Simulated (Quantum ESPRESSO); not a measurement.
# Molecular dynamics of CO2 (part 2 of 4)

The same run, continued: CO2 (P1, 6 atoms in the cell); Kohn-Sham DFT of a periodic cell, revPBE, GBRV 1.5 PBE, no spin polarisation (Quantum ESPRESSO 7.5); cutoff 612.26 eV, 4×4×5 k-mesh, methfessel-paxton of 0.2 eV. The structure derives from a Materials Project entry.

Geometry of the input (Å; fractional positions):
```
-1.9747  1.9747  3.0141
1.9747  -1.9747  3.0141
1.9747  1.9747  -3.0141
C  0.7521  0.2705  0.5051
C  0.0021  0.0205  0.0051
O  0.7119  0.1455  0.0899
O  0.0299  0.5225  0.8896
O  0.3771  0.3107  0.4203
O  0.8771  0.9803  0.5899
```

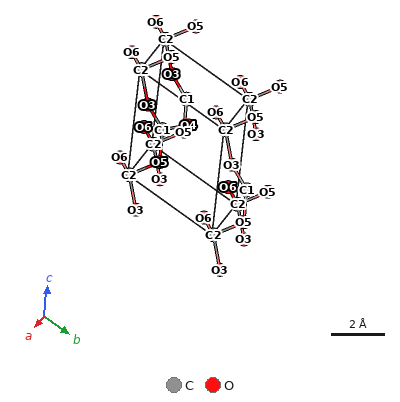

The input geometry (ball-and-stick view of the cell of the calculation, set on other vectors, seen slightly off an axis; neighbours outside the cell are drawn fainter; atoms are numbered from 1 in the order of the input). An atom can appear more than once, as a periodic image.

## The program's output, continued
```
   -18.6635 -16.3896 -14.2937 -13.3880  -6.7135  -5.3808  -3.3764  -1.1512
    -0.2810   0.4941   1.9600   2.7385   3.8932   4.2243   4.7877   5.7763
     9.2797  14.0202  14.8663  15.3946  17.0609  17.6558  18.9174  19.7607

          k =-0.4162-0.1561 0.1704 (  1618 PWs)   bands (ev):

   -18.9827 -15.9529 -14.1466 -13.3998  -6.9867  -5.1547  -3.6390  -1.2991
    -0.4126   1.0587   1.7013   2.7664   3.6106   4.1732   4.6045   5.7281
     9.3456  14.0383  14.7941  15.6978  17.4133  18.0009  18.9952  19.9294

          k =-0.2081 0.0520 0.1704 (  1617 PWs)   bands (ev):

   -19.3133 -15.3164 -14.1831 -13.2823  -7.5339  -4.7559  -4.0415  -1.7450
    -0.1633   1.1381   2.3718   2.6320   3.3655   3.9037   4.4113   5.9681
     9.6723  13.5524  14.5907  15.5381  17.3193  18.2431  18.5776  19.8185

          k = 0.2601 0.2601 0.3408 (  1620 PWs)   bands (ev):

   -19.0047 -15.6985 -14.4068 -13.4067  -7.4367  -4.5609  -3.5537  -1.6502
    -0.1445   0.9831   2.0442   2.9855   3.5240   4.1411   4.3515   5.3321
    10.2462  13.5414  14.4235  15.0302  17.1881  18.2604  19.3562  20.2480

          k = 0.4682 0.4682 0.3408 (  1632 PWs)   bands (ev):

   -18.6672 -16.2948 -14.3684 -13.4429  -6.9505  -4.9777  -3.3668  -1.7018
    -0.1384   0.9939   1.8976   3.2199   3.7775   4.1054   4.4905   5.3451
     9.8390  13.8619  14.7712  15.2667  16.7649  18.1854  18.8259  20.0350

          k = 0.6763 0.6763 0.3408 (  1626 PWs)   bands (ev):

   -18.6510 -16.4382 -14.2282 -13.5059  -6.3223  -5.2241  -3.4015  -1.8179
     0.1141   0.4324   2.0366   3.0591   3.3603   4.2694   4.6699   5.1838
     9.5915  14.1311  14.9796  15.5192  17.0154  17.9304  18.6718  20.3387

          k =-0.1561-0.1561 0.3408 (  1616 PWs)   bands (ev):

   -19.0059 -15.9251 -14.1401 -13.5272  -6.6686  -4.5997  -3.8220  -2.0587
     0.1313   1.2074   1.9517   2.4136   3.1697   4.1642   4.4752   5.1446
     9.9033  13.8347  14.5740  15.6482  17.3624  18.2501  18.9256  19.8727

          k = 0.0520 0.0520 0.3408 (  1596 PWs)   bands (ev):

   -19.1818 -15.4490 -14.2937 -13.4911  -7.2273  -4.3651  -3.8495  -2.0995
     0.1308   1.4371   2.0632   2.4800   3.2803   3.9117   4.4731   5.1435
    10.3919  13.4505  14.2297  15.3970  16.9573  18.2480  19.1249  20.0553

          k =-0.5202 0.2601-0.1704 (  1617 PWs)   bands (ev):

   -18.8524 -15.9009 -14.4116 -13.5612  -7.2020  -4.6067  -3.1066  -1.9898
     0.2733   0.8675   1.6952   2.8327   3.4802   4.0715   4.4466   5.2369
    10.5366  13.5415  14.6054  15.4248  16.7731  18.2845  19.3991  19.9533

          k =-0.3121 0.4682-0.1704 (  1624 PWs)   bands (ev):

   -18.6904 -16.3148 -14.3206 -13.4987  -6.7213  -4.8433  -2.9983  -2.2234
     0.0496   1.0616   2.0392   2.6018   3.5886   4.2318   4.3431   4.7882
    10.3467  13.8958  14.7538  15.4907  16.7660  17.7420  19.3751  20.0887

          k =-0.1040 0.6763-0.1704 (  1617 PWs)   bands (ev):

   -18.6094 -16.5254 -14.2489 -13.5657  -6.1482  -4.6825  -3.2436  -2.2737
     0.3785   0.6426   2.1725   2.3015   3.4291   3.7777   4.5094   4.7678
    10.2436  13.8409  14.8518  15.4428  17.2223  18.1610  18.9825  20.4020

          k =-0.9364-0.1561-0.1704 (  1602 PWs)   bands (ev):

   -18.7673 -16.2039 -14.2558 -13.6928  -6.3918  -4.3275  -3.6306  -1.9804
     0.3016   1.3004   1.8976   2.1387   3.1406   3.5039   4.6322   5.0377
    10.4445  13.3941  14.5417  15.6096  16.9523  18.2352  19.6158  19.9624

          k =-0.7283 0.0520-0.1704 (  1611 PWs)   bands (ev):

   -18.8892 -15.8479 -14.3405 -13.7193  -6.9892  -4.1725  -3.6442  -1.7078
     0.3258   0.8430   1.9365   2.3432   2.8959   4.1000   4.6692   5.2111
    10.5655  13.2377  14.5254  15.5281  16.8790  18.5825  19.5244  20.3189

          k =-0.2601 0.2601 0.0000 (  1629 PWs)   bands (ev):

   -19.1486 -15.5340 -14.3202 -13.3182  -7.4571  -4.7225  -3.6177  -2.0071
    -0.2063   1.3778   2.4060   3.0849   3.4792   3.9136   4.1512   5.0003
    10.3791  13.6204  14.5797  15.5822  17.1192  17.8543  18.6753  20.0101

          k =-0.0520 0.4682 0.0000 (  1619 PWs)   bands (ev):

   -18.9183 -16.0512 -14.3044 -13.2985  -6.9971  -4.6917  -3.5132  -1.9521
    -0.1880   1.0562   2.1503   2.9392   3.6296   3.9665   4.3762   4.9960
     9.9231  13.6620  14.8115  15.5668  17.2721  17.7453  19.3546  19.9017

          k = 0.1561 0.6763 0.0000 (  1608 PWs)   bands (ev):

   -18.6284 -16.4536 -14.3070 -13.5029  -6.3164  -5.0601  -3.3160  -1.5492
    -0.0753   0.3936   2.1991   2.3350   3.6867   4.3116   4.5146   5.3087
     9.6255  13.6874  14.7890  15.5327  17.0609  17.9711  19.2614  19.8855

          k =-0.6763-0.1561 0.0000 (  1608 PWs)   bands (ev):

   -18.7458 -16.2032 -14.2309 -13.6657  -6.6067  -4.8431  -3.5451  -1.2446
    -0.3056   0.9660   1.6488   2.3530   3.5383   4.3209   4.6852   5.4014
     9.7038  13.7507  14.6718  15.8685  16.6862  18.1714  19.7153  19.9732

          k =-0.4682 0.0520 0.0000 (  1619 PWs)   bands (ev):

   -19.0534 -15.6626 -14.2254 -13.5620  -7.2551  -4.4900  -3.9103  -1.6178
    -0.2132   1.3695   2.0983   2.5398   3.2874   4.0013   4.6364   5.2503
    10.1296  13.7069  14.7638  15.4011  17.2802  18.5437  19.1742  19.6004

          k = 0.0000-0.5202-0.3408 (  1614 PWs)   bands (ev):

   -18.9493 -15.7397 -14.7064 -13.1670  -7.2716  -4.1984  -3.9458  -1.4989
    -0.1124   0.6952   1.5799   2.8802   3.6196   3.9950   4.6558   6.0834
     9.5977  13.6602  14.5626  14.9756  17.6685  17.7421  19.5354  20.0867

          k = 0.2081-0.3121-0.3408 (  1617 PWs)   bands (ev):

   -18.9513 -15.7025 -14.7097 -13.2568  -6.9481  -4.6434  -3.8751  -1.4563
    -0.0347   0.8392   1.6022   2.7753   3.3333   4.2770   4.5291   5.9812
     9.5930  14.0431  14.3918  15.3294  17.3024  17.8097  19.0083  19.7199

          k = 0.4162-0.1040-0.3408 (  1618 PWs)   bands (ev):

   -18.9260 -15.8566 -14.5055 -13.3932  -6.5862  -4.8942  -3.8247  -1.4401
     0.0256   1.0319   1.4676   2.1452   3.2491   4.3962   4.7399   5.8014
     9.4498  14.3284  14.8457  15.8411  17.4821  17.6056  18.5776  19.8615

          k = 0.2601-0.5202-0.1704 (  1617 PWs)   bands (ev):

   -18.8029 -15.8924 -14.7461 -13.3476  -6.9014  -4.5092  -3.5331  -1.8353
    -0.0524   0.8940   1.6165   3.1588   3.7027   3.9746   4.4920   5.2337
    10.1380  14.0935  14.4240  15.2321  17.2048  17.3874  19.7023  19.9801

          k = 0.4682-0.3121-0.1704 (  1624 PWs)   bands (ev):

   -18.7901 -15.9351 -14.6605 -13.4497  -6.5211  -4.9112  -3.5655  -1.8289
     0.0166   0.9754   1.8067   2.9347   3.2087   4.1516   4.6988   5.2053
    10.0434  14.1889  14.8181  15.6273  17.0177  17.3299  18.9121  19.8780

          k = 0.6763-0.1040-0.1704 (  1617 PWs)   bands (ev):

   -18.7899 -16.0135 -14.5311 -13.5948  -6.0931  -4.6925  -3.8401  -1.6916
     0.1597   0.9541   1.5016   2.3952   2.7451   4.3548   4.8575   5.3295
     9.8461  14.1223  14.7872  15.8749  17.1998  17.8315  18.8253  20.2820

          k =-0.1561-0.9364-0.1704 (  1602 PWs)   bands (ev):

   -18.8230 -15.9297 -14.6303 -13.5552  -6.0618  -4.7437  -3.7489  -1.6500
     0.2916   1.1227   1.5821   2.0632   2.7662   4.2801   4.7005   5.3332
     9.9915  13.7062  14.5876  15.7339  16.9958  17.8116  19.3428  19.9836

          k = 0.0520-0.7283-0.1704 (  1611 PWs)   bands (ev):

   -18.8217 -15.8736 -14.7539 -13.4262  -6.5290  -4.4748  -3.5734  -1.8349
     0.0995   0.7624   1.5589   2.7962   3.1741   4.1754   4.6632   5.3462
    10.0584  13.7221  14.2762  15.2766  17.2580  18.0737  19.3377  20.3042

          k =-0.5202-0.5202-0.6816 (  1612 PWs)   bands (ev):

   -18.6283 -16.1263 -14.7227 -13.5082  -6.5854  -4.8353  -2.9136  -2.1329
     0.1585   1.1565   1.5665   2.2147   3.7012   4.3584   4.4988   5.0793
    10.4403  14.1976  14.5706  15.6348  16.7682  16.8135  19.5597  20.2416

          k =-0.3121-0.3121-0.6816 (  1622 PWs)   bands (ev):

   -18.6390 -16.1239 -14.7115 -13.6019  -6.1280  -4.7485  -3.1598  -2.0980
     0.2798   1.0435   1.2491   2.3054   3.3561   4.1918   4.7142   5.0866
    10.4589  13.9149  14.5397  15.4273  17.0094  17.5754  19.5628  20.3560

          k =-0.1040-0.1040-0.6816 (  1636 PWs)   bands (ev):

   -18.6656 -16.1469 -14.6558 -13.6769  -5.6427  -4.6882  -3.5567  -1.8848
     0.6448   1.1679   1.4290   2.1566   2.6885   3.3916   4.8333   5.2029
    10.5392  13.3321  14.5481  15.8821  16.8106  17.9169  19.4335  20.5606

     the Fermi energy is     7.4059 ev

!    total energy              =    -151.82150232 Ry
     estimated scf accuracy    <          2.0E-09 Ry
     smearing contrib. (-TS)   =       0.00000000 Ry
     internal energy E=F+TS    =    -151.82150232 Ry

     convergence has been achieved in  10 iterations

     Forces acting on atoms (cartesian axes, Ry/au):

     atom    1 type  1   force =    -0.24014028   -0.20040630   -0.18725754
     atom    2 type  1   force =     0.06092217   -0.03778496    0.03534192
     atom    3 type  2   force =    -0.07441384   -0.00585302    0.01597052
     atom    4 type  2   force =     0.50382964    0.18030490    0.41001538
     atom    5 type  2   force =    -0.04415401   -0.03146560   -0.05789399
     atom    6 type  2   force =    -0.20604366    0.09520499   -0.21617630

     Total force =     0.839118     Total SCF correction =     0.000097

     Molecular Dynamics Calculation

     Starting temperature  =   600.00 K

     temperature is controlled by soft (Berendsen) velocity rescaling
     Characteristic time =  5*timestep
     mass C                =    12.01
     mass O                =    16.00
     Time step             =    40.00 a.u.,  1.9351 femto-seconds

     Entering Dynamics:    iteration =     1
                           time      =   0.0019 pico-seconds

     Soft (Berendsen) velocity rescaling

ATOMIC_POSITIONS (crystal)
C                0.7550308127        0.2716038404        0.5010019681
C                0.0014085872        0.0200569297        0.0053057769
O                0.7065163092        0.1432702178        0.0867481750
O                0.0358266867        0.5265445510        0.8931880679
O                0.3732809903        0.3083224521        0.4182117504
O                0.8785142819        0.9803625485        0.5945649584

     kinetic energy (Ekin) =           0.02850130 Ry
     temperature           =         600.00000000 K
     Ekin + Etot (const)   =        -151.79300101 Ry

     Linear momentum :   -0.0000000000    0.0000000000   -0.0000000000

     NEW-OLD atomic charge density approx. for the potential

     Check: negative core charge=   -0.000002

     Self-consistent Calculation

[... 107 further cycles ...]
     iteration #  1     ecut=    45.00 Ry     beta= 0.50
     Davidson diagonalization with overlap
     ethr =  1.00E-06,  avg # of iterations =  9.1

     total energy              =    -152.00541446 Ry
     estimated scf accuracy    <       0.00004770 Ry

     iteration #  2     ecut=    45.00 Ry     beta= 0.50
     Davidson diagonalization with overlap
     ethr =  1.49E-07,  avg # of iterations =  1.7

     total energy              =    -152.00542535 Ry
     estimated scf accuracy    <       0.00001069 Ry

     iteration #  3     ecut=    45.00 Ry     beta= 0.50
     Davidson diagonalization with overlap
     ethr =  3.34E-08,  avg # of iterations =  1.8

     total energy              =    -152.00542842 Ry
     estimated scf accuracy    <       0.00000263 Ry

     iteration #  4     ecut=    45.00 Ry     beta= 0.50
     Davidson diagonalization with overlap
     ethr =  8.22E-09,  avg # of iterations =  1.3

     total energy              =    -152.00542896 Ry
     estimated scf accuracy    <       0.00000005 Ry

     iteration #  5     ecut=    45.00 Ry     beta= 0.50
     Davidson diagonalization with overlap
     ethr =  1.72E-10,  avg # of iterations =  2.0

     End of self-consistent calculation

          k = 0.0000 0.0000 0.0000 (  1589 PWs)   bands (ev):

   -19.0078 -14.2426 -13.7190 -12.9328  -9.4062  -4.6333  -4.2279  -3.1675
     0.5423   1.3307   2.5756   3.6549   3.9985   4.1926   4.3576   4.7304
    12.4315  13.2621  13.5728  14.9349  17.0242  17.9245  19.4211  20.1560

          k = 0.2081 0.2081 0.0000 (  1627 PWs)   bands (ev):

   -18.6857 -14.8485 -13.8949 -13.1977  -8.5736  -4.9197  -3.9215  -2.8245
     0.2638   1.8697   2.7001   3.2647   3.7488   3.9594   4.2493   4.5440
    12.9010  13.2392  13.9585  15.3241  17.0022  18.1528  18.4581  20.6340

          k = 0.4162 0.4162 0.0000 (  1618 PWs)   bands (ev):

   -17.8538 -16.1159 -14.0286 -13.5662  -7.1009  -5.7156  -3.0937  -2.4634
     0.2018   1.4558   2.1586   2.4869   3.9081   4.2606   4.5698   4.7460
    13.0729  13.5572  14.2667  15.2290  17.0299  17.3270  19.4786  20.1791

          k = 0.2601-0.0000 0.1704 (  1619 PWs)   bands (ev):

   -18.6815 -14.6848 -13.9309 -13.4262  -8.6113  -4.3425  -4.0397  -3.0518
     0.4900   1.8265   2.4263   3.0361   3.6489   4.2451   4.2799   4.5373
    12.6221  13.4512  13.9607  15.2043  17.3043  18.0867  18.4593  20.3679

          k = 0.4682 0.2081 0.1704 (  1621 PWs)   bands (ev):

   -18.1511 -15.6009 -14.0518 -13.6113  -7.7360  -4.8415  -3.3688  -2.7026
     0.3302   1.3389   2.2540   2.9926   3.6265   4.0867   4.5563   4.6367
    12.7599  13.4909  14.1357  15.4992  17.1931  17.7042  19.1617  20.3470

          k = 0.6763 0.4162 0.1704 (  1619 PWs)   bands (ev):

   -17.6756 -16.3099 -14.1529 -13.5837  -6.7906  -5.5185  -3.0795  -2.7590
     0.3739   1.1658   2.0369   2.5066   3.9127   4.3389   4.5609   4.7726
    12.7399  13.7618  14.3636  15.0631  17.1697  17.7604  19.8964  20.2600

          k =-0.1561-0.4162 0.1704 (  1618 PWs)   bands (ev):

   -18.2344 -15.6562 -14.1209 -13.2346  -7.5936  -4.9894  -3.7580  -2.7561
     0.4694   1.5614   2.2224   2.6855   3.5922   3.9818   4.4614   4.8763
    12.6219  13.6085  14.5739  15.2740  17.2002  18.5907  19.0598  20.0785

          k = 0.0520-0.2081 0.1704 (  1617 PWs)   bands (ev):

   -18.7231 -14.6838 -14.1094 -13.1022  -8.5209  -4.5734  -4.1288  -3.0656
     0.5264   1.6719   2.5711   2.9693   3.5606   4.1891   4.4787   4.6013
    12.4713  13.5561  14.0931  14.9707  17.2028  18.2783  19.3833  20.0908

          k =-0.5202 0.0000-0.3408 (  1614 PWs)   bands (ev):

   -18.2301 -15.4447 -14.0690 -13.6152  -8.0413  -4.0885  -3.4040  -3.0858
     0.7469   1.0327   2.0796   3.1063   3.2277   3.9223   4.6215   4.9019
    12.5903  13.3517  14.3596  15.5294  17.5609  17.8878  18.9946  20.2158

          k =-0.3121 0.2081-0.3408 (  1617 PWs)   bands (ev):

   -18.2113 -15.4710 -14.2191 -13.5029  -7.6834  -4.5742  -3.4429  -3.0283
     0.7562   1.0097   2.2692   2.7135   3.6457   4.1554   4.5486   4.6796
    12.4836  13.6523  14.2894  15.2238  17.3978  18.3943  19.1560  19.8438

          k =-0.1040 0.4162-0.3408 (  1618 PWs)   bands (ev):

   -18.1200 -15.8157 -14.1992 -13.2469  -7.4300  -4.7608  -3.6205  -2.9616
     0.8469   1.1432   2.0286   2.6041   3.2774   4.0206   4.6267   5.0113
    12.4830  13.9030  14.6169  15.0352  17.7073  18.6782  19.2125  19.7454

          k =-0.0000 0.2601 0.1704 (  1619 PWs)   bands (ev):

   -18.7123 -14.4772 -14.0830 -13.3902  -8.7215  -4.4763  -3.9298  -2.9830
     0.4225   1.7917   2.5674   2.8278   3.6404   4.2241   4.3790   4.7022
    12.7539  13.5623  13.8091  15.0796  17.1084  18.1456  18.5749  20.3473

          k = 0.2081 0.4682 0.1704 (  1621 PWs)   bands (ev):

   -18.2219 -15.3819 -14.1670 -13.5967  -7.8497  -4.8871  -3.2834  -2.7216
     0.4410   1.1579   2.2749   2.9631   3.5364   4.1246   4.5463   4.8947
    13.0370  13.5212  13.8684  15.3906  17.0264  17.8554  19.1284  20.3637

          k = 0.4162 0.6763 0.1704 (  1619 PWs)   bands (ev):

   -17.5936 -16.4796 -14.0389 -13.5926  -6.6594  -5.7539  -3.1251  -2.5842
     0.4110   1.0190   1.9311   2.6817   3.8572   4.3410   4.5847   4.8364
    13.1505  13.4058  14.0445  15.1341  17.1967  17.7617  20.0200  20.3432

          k =-0.4162-0.1561 0.1704 (  1618 PWs)   bands (ev):

   -18.1162 -16.0215 -13.8951 -13.2161  -7.4237  -5.2692  -3.7255  -2.5710
     0.3177   1.6390   2.2344   2.7588   3.5304   3.8284   4.4988   4.9525
    12.8225  13.3545  14.1928  15.3952  17.4976  18.2639  19.2973  20.2083

          k =-0.2081 0.0520 0.1704 (  1617 PWs)   bands (ev):

   -18.6903 -15.0351 -13.7691 -13.1038  -8.4966  -4.7887  -4.0575  -2.8860
     0.4121   1.7231   2.5038   2.9298   3.6283   4.2086   4.3504   4.7550
    12.6564  13.3571  13.7865  15.2553  17.1005  18.3928  19.1897  20.1183

          k = 0.2601 0.2601 0.3408 (  1620 PWs)   bands (ev):

   -18.3005 -15.1394 -14.1236 -13.7977  -7.9848  -4.3857  -3.2634  -3.1313
     0.6678   1.1328   2.0667   2.8677   3.6039   4.2596   4.6325   4.7347
    13.0311  13.2651  14.0439  15.1436  17.0126  17.8012  19.1330  20.3992

          k = 0.4682 0.4682 0.3408 (  1632 PWs)   bands (ev):

   -17.7629 -16.1391 -14.1255 -13.6272  -7.2047  -5.3516  -3.1124  -2.7617
     0.4149   0.8842   2.3125   3.0514   4.0575   4.2956   4.5715   4.6801
    12.7420  13.3627  13.9660  15.2821  17.1932  18.2018  19.4889  20.2984

          k = 0.6763 0.6763 0.3408 (  1626 PWs)   bands (ev):

   -17.7029 -16.4375 -14.1311 -13.2902  -6.7074  -5.7660  -3.4307  -2.6220
     0.6325   0.7703   2.3493   2.8347   3.7039   4.1773   4.5996   4.7638
    12.8393  13.3536  14.1457  15.3500  17.3722  18.7116  19.3844  20.2242

          k =-0.1561-0.1561 0.3408 (  1616 PWs)   bands (ev):

   -18.3093 -15.6378 -14.0134 -13.2790  -7.4087  -4.8809  -3.7527  -3.0127
     0.8548   1.4798   1.9846   2.5652   3.1777   4.1836   4.6031   4.7419
    12.9140  13.2631  14.2981  15.2468  17.1365  18.8691  19.2659  19.8441

          k = 0.0520 0.0520 0.3408 (  1596 PWs)   bands (ev):

   -18.5464 -14.8409 -14.0251 -13.7136  -7.9418  -4.1213  -3.6970  -3.5553
     0.8803   1.8022   2.0859   2.8977   3.2032   3.6359   4.6146   4.6676
    13.1245  13.4697  14.0786  14.9538  16.7820  18.1993  18.8860  20.1291

          k =-0.5202 0.2601-0.1704 (  1617 PWs)   bands (ev):

   -18.0209 -15.7805 -14.1266 -13.5757  -7.6514  -4.8926  -3.2802  -2.6174
     0.3042   0.9103   2.2568   3.0538   3.7981   4.2993   4.5810   4.7688
    12.4362  13.2827  14.2597  15.5390  17.2139  18.4477  19.4069  19.9406

          k =-0.3121 0.4682-0.1704 (  1624 PWs)   bands (ev):
```

The revPBE dynamics run behind this (6 atoms in its input) took 3.5 min on one thread of Intel Xeon 6975P-C (Granite Rapids). Command: `OMP_NUM_THREADS=1 pw.x -in pw.in > pw.out`. The host was shared, so the time is rough.
